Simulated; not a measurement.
**Ga16SbN15 (cell with a defect): density, localisation and related maps**

The calculation's input:

```
crystal:
  lattice:
    - [-4.5484769755, 4.5484769755, 4.5484769755]
    - [4.5484769755, -4.5484769755, 4.5484769755]
    - [4.5484769755, 4.5484769755, -4.5484769755]
  atoms:
    - { symbol: Ga, position: [0.5, 0.0, 0.5] }
    - { symbol: Ga, position: [0.5, 0.25, 0.25] }
    - { symbol: Ga, position: [0.5, 0.5, 0.0] }
    - { symbol: Ga, position: [0.75, 0.75, 0.5] }
    - { symbol: Ga, position: [0.5, 0.75, 0.75] }
    - { symbol: Ga, position: [0.75, 0.0, 0.25] }
    - { symbol: Ga, position: [0.75, 0.25, 0.0] }
    - { symbol: Ga, position: [0.0, 0.5, 0.5] }
    - { symbol: Ga, position: [0.75, 0.5, 0.75] }
    - { symbol: Ga, position: [0.0, 0.75, 0.25] }
    - { symbol: Ga, position: [0.0, 0.0, 0.0] }
    - { symbol: Ga, position: [0.25, 0.25, 0.5] }
    - { symbol: Ga, position: [0.0, 0.25, 0.75] }
    - { symbol: Ga, position: [0.25, 0.5, 0.25] }
    - { symbol: Ga, position: [0.25, 0.75, 0.0] }
    - { symbol: Ga, position: [0.25, 0.0, 0.75] }
    - { symbol: Sb, position: [0.75, 0.0, 0.5] }
    - { symbol: "N", position: [0.75, 0.25, 0.25] }
    - { symbol: "N", position: [0.75, 0.5, 0.0] }
    - { symbol: "N", position: [0.0, 0.75, 0.5] }
    - { symbol: "N", position: [0.75, 0.75, 0.75] }
    - { symbol: "N", position: [0.0, 0.0, 0.25] }
    - { symbol: "N", position: [0.0, 0.25, 0.0] }
    - { symbol: "N", position: [0.25, 0.5, 0.5] }
    - { symbol: "N", position: [0.0, 0.5, 0.75] }
    - { symbol: "N", position: [0.25, 0.75, 0.25] }
    - { symbol: "N", position: [0.25, 0.0, 0.0] }
    - { symbol: "N", position: [0.5, 0.25, 0.5] }
    - { symbol: "N", position: [0.25, 0.25, 0.75] }
    - { symbol: "N", position: [0.5, 0.5, 0.25] }
    - { symbol: "N", position: [0.5, 0.75, 0.0] }
    - { symbol: "N", position: [0.5, 0.0, 0.75] }
  host:
    lattice:
      - [0.0, 2.2742384878, 2.2742384878]
      - [2.2742384878, 0.0, 2.2742384878]
      - [2.2742384878, 2.2742384878, 0.0]
    atoms:
      - { symbol: Ga, position: [0.0, 0.0, 0.0] }
      - { symbol: "N", position: [0.75, 0.75, 0.75] }
basis:
  ecutwfc: 420
  xc_grid: 2
kpoints:
  mp_grid: { grid: [2, 2, 2], shift: [0.5, 0.5, 0.5] }
hamiltonian:
  xc: pbe
scf:
  occupations: { method: gaussian, width: 0.01 }
output:
  forces: true
  stress: false
  eigenvalues: true
  charged_corrections:
    defect_position: [0.75, 0.0, 0.5]
    epsilon: [[10.9988, 0.0, 0.0], [0.0, 10.9988, 0.0], [0.0, 0.0, 10.9988]]
  write_density: true
  write_potential: true
  elf: true
  volumetric_format: npy
relax:
  adjacent_minimum: "off"
  f_tol: 0.025
  max_steps: 45
```

Launched as:

```sh
dft run input.yaml --threads 4 --pin off --max-ram 10240MiB --backend cpu --events-out ev --progress --plain --runs-dir out
```

The fields are those of the run's last geometry, not of the input's.

Method: DFT PBE, scalar-relativistic, plane waves, PAW.

In a PAW calculation such maps are meaningful between the atoms, not at the nuclei.

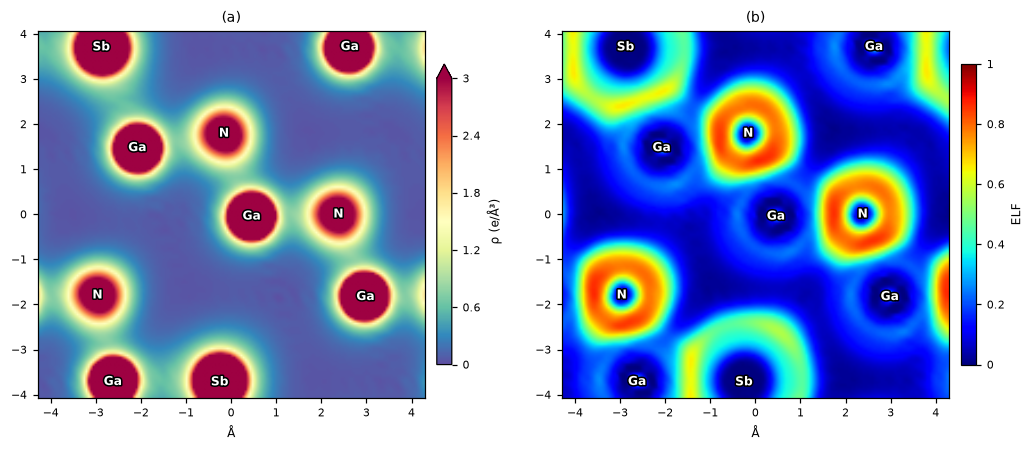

Figure 1. (a) valence pseudo-density; (b) ELF on the (100) plane of the calculation cell.

> What does the map show?

- The plane passes through Ga, Sb and N nuclei.
- Ga–Sb (2.38 Å): ρ is about 0.61 e/Å³ halfway; the ELF peaks at about 0.65 between the atoms.
- Between the atoms the lowest density in this plane is 0.02 e/Å³.

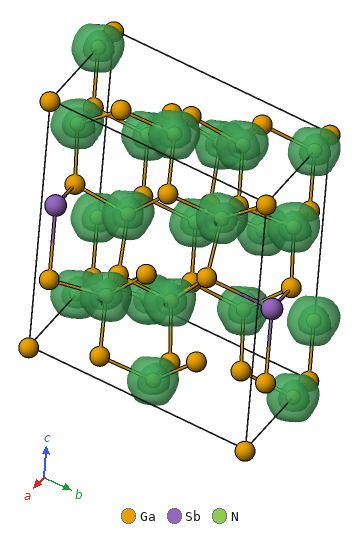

Figure 2. Isosurface of the ELF at 0.75 (green), seen slightly off an axis. Only the valence region is drawn (cores and ρ < 0.01 e/Å³ removed). Sticks mark near contacts.

> What do the ELF domains correspond to?

The surface consists of 15 regions wrapped around N (the valence shell of each), counted in one cell of 32 atoms. Any copies at cell faces, edges or corners count once. Along the contacts the grid gives the following. Ga–N (1.93 Å): the ELF peaks at about 0.85 in the valence shell of N, 0.6 Å from its nucleus, and is about 0.50 at the midpoint.

> Metal or insulator at this level of theory?

It is gapped, with a Kohn–Sham gap of 2.1 eV at the computed k-points, an upper bound to the gap of this method.

Run time: a run of the PBE relaxation behind this (32 atoms in its input) needed 48 s (wall time) on 4 threads of Arm Neoverse V1, with a peak memory of 1 GiB. The machine was shared, so the time is rough. The program was a development build.
